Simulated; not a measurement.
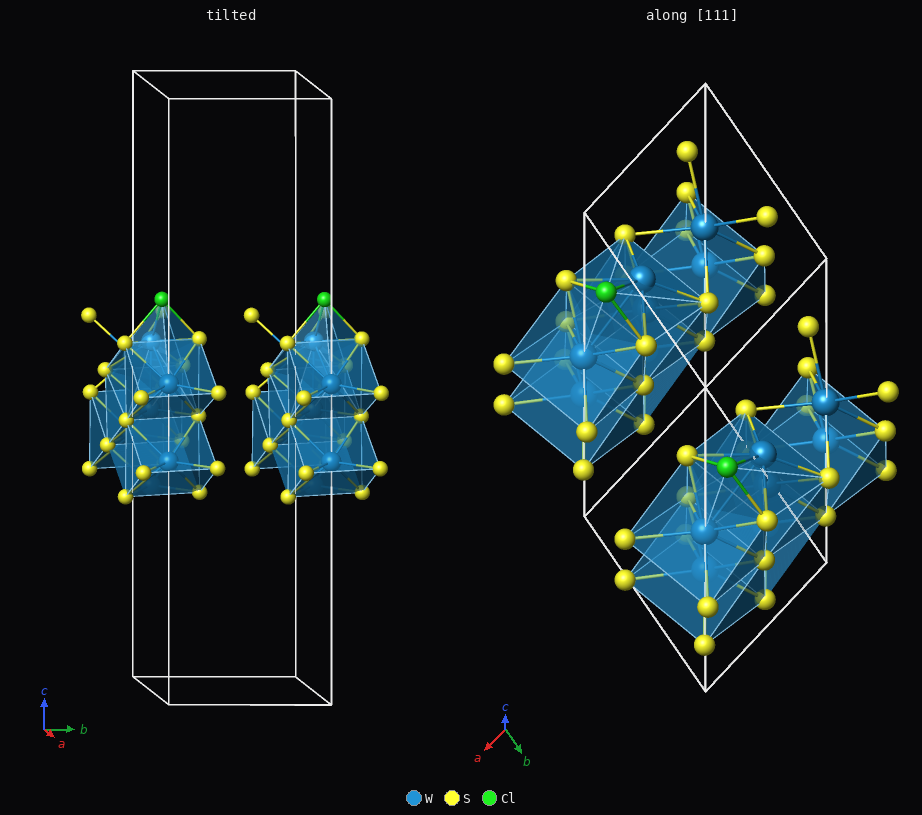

The crystal in a polyhedral representation, seen slightly off an axis and along [111]. The frame is the simulation cell; atoms at its boundary are shown with their periodic copies. A few atoms beyond the faces are included.

Describe the crystal.

It has the composition W$_{5}$S$_{10}$Cl. Cell content: 5 W, 10 S, 1 Cl, that is 1 formula unit.

The initial geometry was a structure based on an entry of the Crystallography Open Database, from which, or from its relaxed cell, a slab was cut and an adsorbate added. Earlier steps of the study, as a rule a relaxation of our own, may have changed the cell and positions, so they can lie some per cent off the listed ones. It was set up as input for a calculation with the program.

Timing: the PBEsol relaxation behind this (16 atoms in its input) was stopped at its time limit after 29 min of wall time on 2 threads of AMD EPYC 7R43 (Zen 3), with a peak memory of 2.2 GiB. The host was shared with other jobs. The program was a development build.
